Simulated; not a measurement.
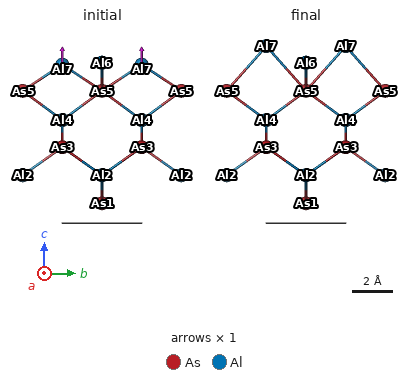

The structure of a slab of composition Al$_{4}$As$_{3}$ (cut from the F-43m phase) before (left) and after (right) a constrained relaxation, at one scale. The purple arrows give the displacements, at their true length.

The picture is a ball-and-stick view of the cell of the calculation, outlined in the plane, without the vacuum, seen along the a axis.

Case: Al over the place (2/4, 2/4) of the surface cell, its height relaxed. The slab is the (1 0 0) face of AlAs with Al on it. 6 atoms are held fixed.

Level of theory: DFT PBEsol, scalar-relativistic, plane waves, PAW.

Input
```yaml
crystal:
  lattice:
    - [4.0125456562, 0.0, 0.0]
    - [0.0, 4.0125456562, 0.0]
    - [0.0, 0.0, 26.0932456083]
  atoms:
    - { symbol: As, position: [0.0, 0.5, 0.3257547999] }
    - { symbol: Al, position: [0.5, 0.5, 0.3801232422] }
    - { symbol: As, position: [0.5, 0.0, 0.4344916847] }
    - { symbol: Al, position: [0.0, 0.0, 0.4871067024] }
    - { symbol: As, position: [0.0, 0.5, 0.5437549896] }
    - { symbol: Al, position: [0.5, 0.5, 0.5983507225] }
    - { symbol: Al, position: [1.0, 1.0, 0.5945183131], spin: 1.0 }
basis:
  ecutwfc: 420
kpoints:
  mp_grid: { grid: [7, 7, 1] }
hamiltonian:
  xc: pbesol
scf:
  occupations: { method: gaussian, width: 0.05 }
output:
  forces: true
  eigenvalues: true
  populations: true
  write_density: true
  write_potential: true
  elf: true
  volumetric_format: npy
magnetization:
  spin_polarized: true
relax:
  adjacent_minimum: "off"
  f_tol: 0.02
  max_steps: 25
  constraints: [{ sites: [0, 1, 2, 3, 4, 5] }, { site: 6, fix: xy }]
efield:
  axis: 3
  dipole_correction: true
  ramp_width: 0.04
```

Run as
```bash
dft run input.yaml --threads 2 --pin off --max-ram 5120MiB --backend cpu --events-out ev --progress --plain --runs-dir out
```

> What changed between the two?

The atom that moves furthest is Al7 (0.94 Å along the normal (+c)). As stays in place. The lattice vectors keep their values. Some distances before and after: As5–Al7 2.404 → 3.022 Å. Over 6 geometry steps the energy falls by 0.958 eV per cell of the calculation. The largest force component left free by the constraints goes from 2.4 to 0.0036 eV/Å. The program noted that the starting moments weren't kept. The run may lie on a higher electronic state than the lowest, so the end point isn't shown to be the ground-state structure.

Limits of the set-up: the periodic images lie only 4.0 Å apart, so the values are limited by the cell's size.

Run time: the PBEsol relaxation behind this (7 atoms in its input) needed 6.1 min of wall time on 2 threads of Arm Neoverse V2, with a peak memory of 0.93 GiB. The host was shared with other jobs. The program was a development build.
